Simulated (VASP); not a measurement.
## CuI: 7 runs along one coordinate

System: CuI (4 atoms in the cell).
Method: Kohn-Sham DFT of a periodic cell, PBEsol, VASP PAW PBE potentials, recommended, no spin polarisation (VASP 6.6.1).

The 7 runs differ only in the geometry, by an even scaling of the cell at fixed fractional positions. The structure derives from an entry of the Crystallography Open Database.

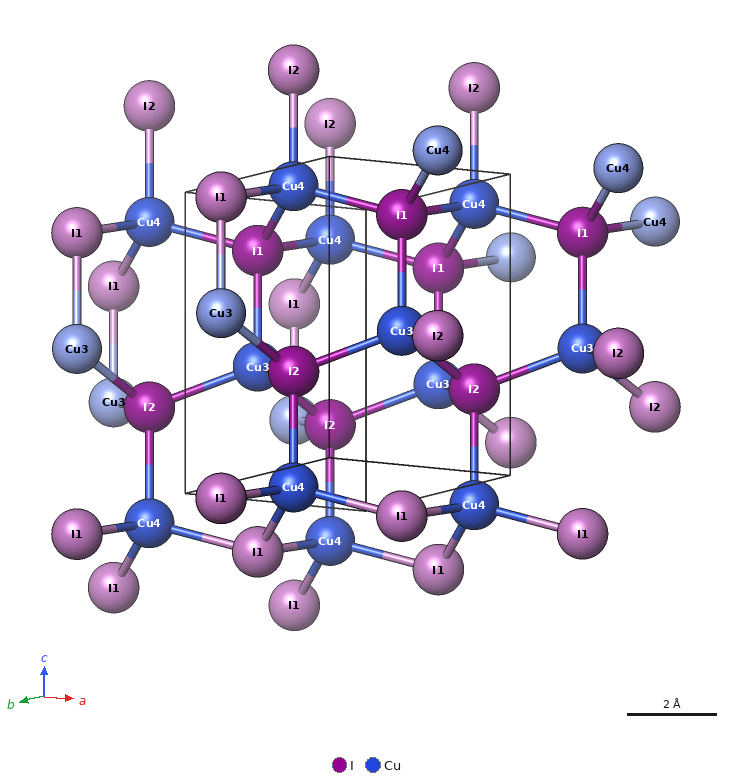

Figure 1. The structure of run 4 (ball-and-stick view of the cell of the calculation, repeated 2 × 2 × 1, seen at an oblique angle; neighbours outside the cell are drawn fainter; atoms are numbered from 1 in the order of the input).

### INCAR of run 4
```
  PREC = Accurate
  ENCUT = 520
  EDIFF = 1E-7
  ISMEAR = -1
  SIGMA = 0.05
  LREAL = False
  LASPH = True
  NELM = 80
  ALGO = Normal
  ISIF = 2
  LWAVE = False
  LCHARG = False
  GGA = PS
  NBANDS = 26
```

### KPOINTS of run 4
```
regular mesh
0
Gamma
  7 7 4
```

### POSCAR of run 4
```
CuI
1.0
    4.3100000000      0.0000000000      0.0000000000
   -2.1550000000      3.7325694903      0.0000000000
    0.0000000000      0.0000000000      7.0900000000
I Cu
2 2
Direct
    0.6666666667      0.3333333333      0.8850000000
    0.3333333333      0.6666666667      0.3850000000
    0.6666666667      0.3333333333      0.5000000000
    0.3333333333      0.6666666667      0.0000000000
```

Command:
```bash
cat potpaw_PBE.64/I/POTCAR potpaw_PBE.64/Cu/POTCAR > POTCAR
mpirun -np 1 vasp_std > vasp.out
```

Run 6 differs from it as follows:
```diff
-    4.3100000000      0.0000000000      0.0000000000
-   -2.1550000000      3.7325694903      0.0000000000
-    0.0000000000      0.0000000000      7.0900000000
+    4.3667170305      0.0000000000      0.0000000000
+   -2.1833585152      3.7816878795      0.0000000000
+    0.0000000000      0.0000000000      7.1833001731
```

### Results, with one run withheld

```csv
run,volume per atom (Å³),"free energy per atom, from the lowest run given (meV)",pressure (GPa),gap on the mesh (eV)
1,26.804,0.00,−0.80,1.18
2,27.374,4.34,−1.69,1.12
3,27.945,11.61,−2.47,1.06
4,28.515,21.46,−3.13,1.01
5,29.085,33.55,−3.73,0.96
6,29.655,?,?,?
7,30.226,63.35,−4.66,0.87
```

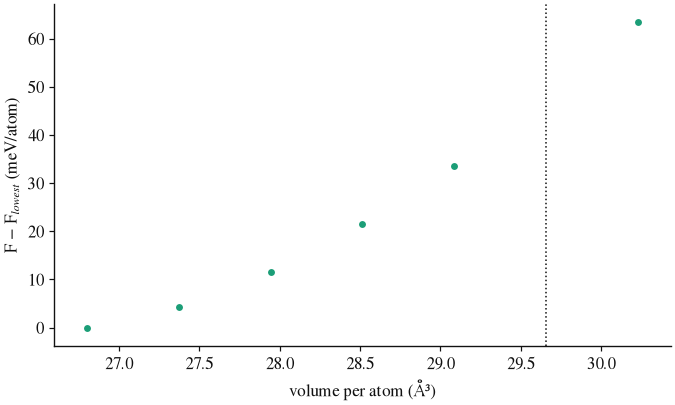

Figure 2. Free energy per atom of the runs given; the dotted line marks run 6.

What should run 6 give?

A cubic polynomial in V^(−2/3) (the Birch–Murnaghan form), fitted to the 6 runs given, misses them by at most 0.01 meV per atom. With x = V^(−2/3) − 0.10771 Å⁻², it reads F = 17.271 − 6982.9 x + 6.4537e+05 x² + 3.7517e+06 x³ (meV per atom). At run 6 it gives 47.58 meV per atom, and the run itself gives 47.60. The slope of the fit gives a pressure −dF/dV of −4.20 GPa there, and the run prints −4.22 GPa. The fit has no minimum inside this range. The gap on the mesh goes, without turning, from 1.18 eV in run 1 to 0.87 eV in run 7; run 6 has 0.92 eV. These are gaps of this functional on this mesh, which can miss the band edges; they aren't the measured gap.

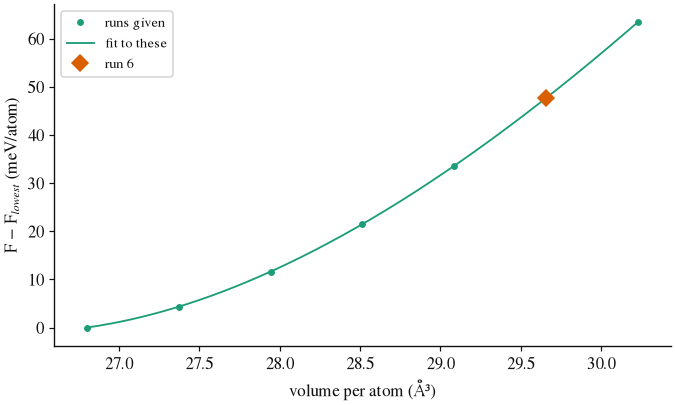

Figure 3. The fit and the withheld run.

### OSZICAR and lines of OUTCAR (run 6)
```
N       E                     dE             d eps       ncg     rms          rms(c)
DAV:   1     0.268725416435E+03    0.26873E+03   -0.14787E+04  1248   0.146E+03
DAV:   2     0.132946346344E+02   -0.25543E+03   -0.24280E+03  1254   0.306E+02
DAV:   3    -0.116589121039E+02   -0.24954E+02   -0.24448E+02  1726   0.118E+02
DAV:   4    -0.128856567658E+02   -0.12267E+01   -0.12220E+01  1726   0.230E+01
DAV:   5    -0.129353457316E+02   -0.49689E-01   -0.49682E-01  1920   0.439E+00    0.742E+00
DAV:   6    -0.127722726974E+02    0.16307E+00   -0.86637E+00  1534   0.577E+01    0.480E+00
DAV:   7    -0.124183036121E+02    0.35397E+00   -0.19838E+00  1390   0.362E+01    0.212E+00
DAV:   8    -0.124294309915E+02   -0.11127E-01   -0.17847E-01  1962   0.549E+00    0.952E-01
DAV:   9    -0.124187650596E+02    0.10666E-01   -0.41556E-02  1762   0.436E+00    0.411E-01
DAV:  10    -0.124189371924E+02   -0.17213E-03   -0.18074E-03  1460   0.244E-01    0.289E-01
DAV:  11    -0.124185331902E+02    0.40400E-03   -0.26657E-03  1842   0.117E+00    0.354E-02
DAV:  12    -0.124185736588E+02   -0.40469E-04   -0.37600E-04  1342   0.932E-02    0.602E-02
DAV:  13    -0.124185757300E+02   -0.20712E-05   -0.15088E-05  1916   0.487E-02    0.368E-02
DAV:  14    -0.124185705153E+02    0.52148E-05   -0.38632E-05  1894   0.142E-01    0.112E-02
DAV:  15    -0.124185711892E+02   -0.67392E-06   -0.63946E-06  1954   0.254E-02    0.111E-02
DAV:  16    -0.124185708228E+02    0.36640E-06   -0.80912E-07  1758   0.126E-02    0.168E-03
DAV:  17    -0.124185709312E+02   -0.10844E-06   -0.19833E-08   734   0.223E-03    0.813E-04
DAV:  18    -0.124185709876E+02   -0.56359E-07   -0.18066E-08   672   0.288E-03
   1 F= -.12418571E+02 E0= -.12418570E+02  d E =-.205839E-05
[... from OUTCAR:]
  free energy    TOTEN  =       -12.41857099 eV
  energy without entropy =      -12.41856893  energy(sigma->0) =      -12.41856996
 E-fermi :   4.1440     XC(G=0):  -8.8436     alpha+bet : -8.6498
  free  energy   TOTEN  =       -12.4185709876 eV
  energy  without entropy=      -12.4185689292  energy(sigma->0) =      -12.41856996
```

Wall times with 4 atoms in the input: PBEsol equation of state (6 runs), 51 to 79 s each; PBEsol single point, 54 s. They ran on one MPI rank of AMD EPYC 9R45 (Zen 5). This isn't a like-for-like benchmark. The hosts were shared, so the times are rough.
